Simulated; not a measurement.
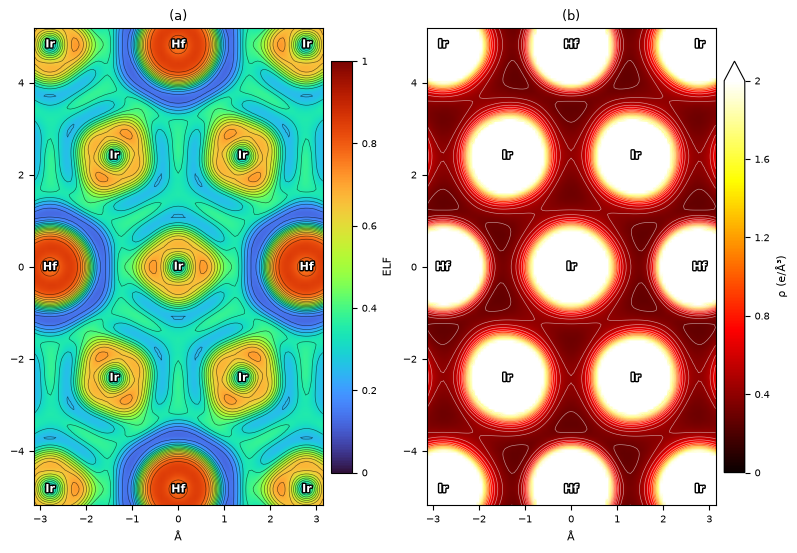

HfIr$_{3}$. (a) ELF; (b) valence charge density (pseudo) on the (111) plane of the conventional cell.

Space group Pm-3m; computed without spin polarisation.

The calculation used an electronic-structure code, DFT r2SCAN, scalar-relativistic, plane waves, PAW.

Core electrons are frozen (PAW), and the valence fields are smoothed inside the atomic spheres.

Read the bonding off the picture.

- The plane passes through Hf and Ir nuclei.
- Hf–Ir (2.79 Å): ρ is about 0.35 e/Å³ halfway; the ELF is about 0.30 at the midpoint (no shared electron pair shows on this line).
- Ir–Ir (2.79 Å): the density is about 0.4 e/Å³ at the midpoint; the ELF is about 0.40 at the midpoint.
- Between the atoms the lowest density in this plane is 0.27 e/Å³.
- The features right at Hf and Ir lie inside the PAW spheres, where the map follows smoothed inner orbitals and isn't to be read closely.

A run of the r2SCAN single point behind this (4 atoms in its input) took 1.8 min on one thread of Arm Neoverse V1. The host was shared, and the program was a development build.
